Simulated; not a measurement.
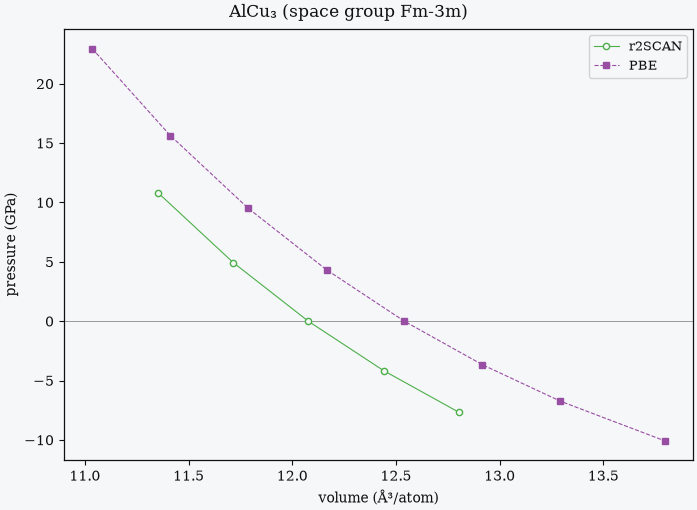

Figure. Pressure against volume, with one curve for each functional, for AlCu₃ (space group Fm-3m).

Settings that differ: r2SCAN: wave cutoff 500 eV; PBE: wave cutoff 420 eV.

The fitted equilibrium volumes, smallest first, are r2SCAN 12.08, PBE 12.54 Å³/atom. The fitted bulk moduli, smallest first, are PBE 133, r2SCAN 151 GPa. For r2SCAN, the pressure falls from 10.81 GPa at volume 11.353 Å³/atom to −7.66 GPa at 12.802 Å³/atom, and changes sign near 12.08 Å³/atom. For PBE, the pressure falls from 22.94 GPa at volume 11.036 Å³/atom to −10.07 GPa at 13.795 Å³/atom, and changes sign near 12.54 Å³/atom.

Computed with an electronic-structure code: third-order Birch-Murnaghan fit to density functional energies at scaled volumes of the given relaxed cell, shape and atoms relaxed at each volume (as far as symmetry leaves them free); energies count from the fitted minimum; plane waves with PAW datasets, Γ-centred k mesh. All runs: no spin polarisation.

k mesh 12×12×12; occupations Gaussian; smearing width 0.1 eV.

Time and hardware: 13 of the runs behind this (inputs of 4 atoms) took 5.9 to 66 s of wall time each (median 8.3 s), on one thread of Intel Xeon 6975P-C (Granite Rapids) or Intel Xeon Platinum 8259CL (Skylake/Cascade Lake). The hosts were shared, so the times are rough. The program was a development build.
